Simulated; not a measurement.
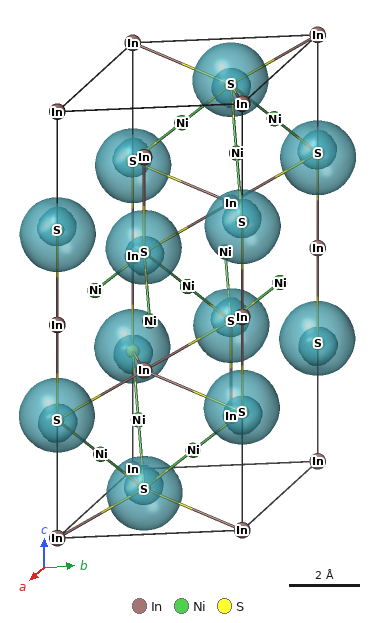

Figure. In2Ni3S2. Isosurface of the ELF at 0.7 (cyan), seen at an oblique angle. Only the valence region is drawn (cores and ρ < 0.01 e/Å³ removed). Sticks mark near contacts.

Space group R-3m; a cell that goes back to a database of computed crystals (as listed there, or changed since), not necessarily the ambient phase; started from the database structure prototype, which need not be the ambient phase; not relaxed (largest force 0.3 eV/Å); computed pressure about −6 GPa in this cell; computed without spin polarisation.

Method: DFT, LDA, plane waves, PAW.

Core electrons are frozen (PAW), and the valence fields are smoothed inside the atomic spheres.

Q: Describe the localisation domains.

A: The surface consists of six regions wrapped around S (the valence shell of each), counted in one cell of 21 atoms. Any copies at cell faces, edges or corners count once.

Values along some short contacts:
Ni–S (2.15 Å): the ELF peaks at about 0.80 in the valence shell of S, 0.8 Å from its nucleus, and is about 0.50 at the midpoint. In–S (3.01 Å): the ELF peaks at about 0.90 in the valence shell of S, 0.8 Å from its nucleus, and drops to about 0.15 between the two atoms.

The LDA single point behind this (7 atoms in its input) took 6 s of wall time on 4 threads of Arm Neoverse V2, with a peak memory of 0.54 GiB. Command: `dft run input.yaml --threads 4 --pin off --max-ram 9216MiB --backend cpu --events-out ev --progress --plain --runs-dir out`. The host was shared, so the time is rough. The program was a development build.
